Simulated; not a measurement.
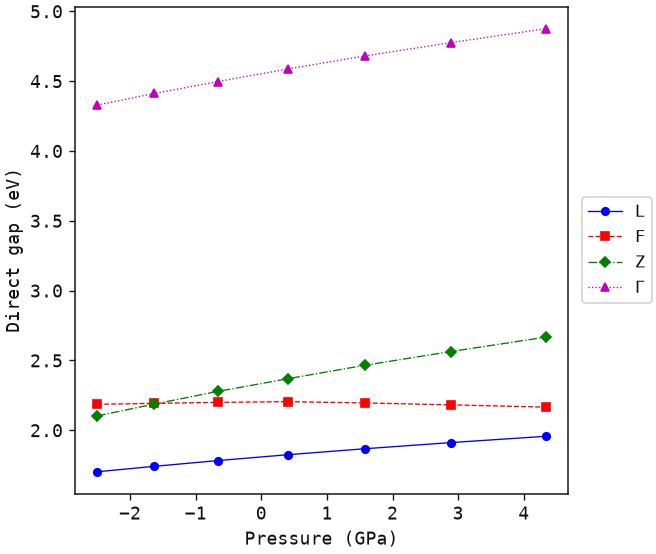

Direct gap at each named k point. In reduced coordinates of the cell that was run, L is (0.5, 0, 0), F is (0.5, 0.5, 0) and Z is (0.5, 0.5, 0.5).

System: Sr2NH, space group R-3m (No. 166), 4 atoms in the primitive cell. The cell is scaled at fixed shape and fractional positions. At 19.84 Å³/atom, a = 3.813 Å, c = 18.907 Å (hexagonal axes). PBE, built-in PAW, no spin polarisation, no spin-orbit coupling, 8×8×8 k mesh, 420 eV cutoff.

Q: How does each gap move from −2.5 GPa to 4.3 GPa?

A: L rises by 0.26 eV, F stays within 0.04 eV, Z rises by 0.57 eV and Γ rises by 0.55 eV.

Q: What are the pressure coefficients?

A: Straight lines through the points have slopes of +37 at L, −3 at F, +82 at Z and +80 at Γ (meV per GPa).

The values:
```csv
pressure,L (eV),F (eV),Z (eV),Γ (eV),volume (Å³/atom)
−2.5 GPa,1.70,2.19,2.10,4.33,21.03
−1.6 GPa,1.74,2.19,2.19,4.41,20.64
−0.7 GPa,1.78,2.20,2.28,4.50,20.24
0.4 GPa,1.82,2.20,2.37,4.59,19.84
1.6 GPa,1.87,2.19,2.46,4.68,19.45
2.9 GPa,1.91,2.18,2.56,4.78,19.05
4.3 GPa,1.96,2.17,2.67,4.88,18.65
```

The smallest gap over all k points computed is 1.70, 1.74, 1.78, 1.82, 1.85, 1.87 and 1.89 eV in turn; it lies up to 0.06 eV under the lowest value plotted. LDA, GGA and most meta-GGA functionals understate gaps. The cell comes from a database of computed structures, and whether it is the stable form of this composition wasn't checked.

Run times: 7 timed runs behind this (PBE single point; inputs of 4 atoms) needed 2.9 to 3.6 s of wall time each (median 3.3 s), on 2 threads of Intel Xeon at 2.7 GHz. Launch command: `dft run input.yaml --threads 2 --pin off --max-ram 5120MiB --backend cpu --events-out ev --progress --plain --runs-dir out`. The hosts were shared with other jobs. The program was a development build.
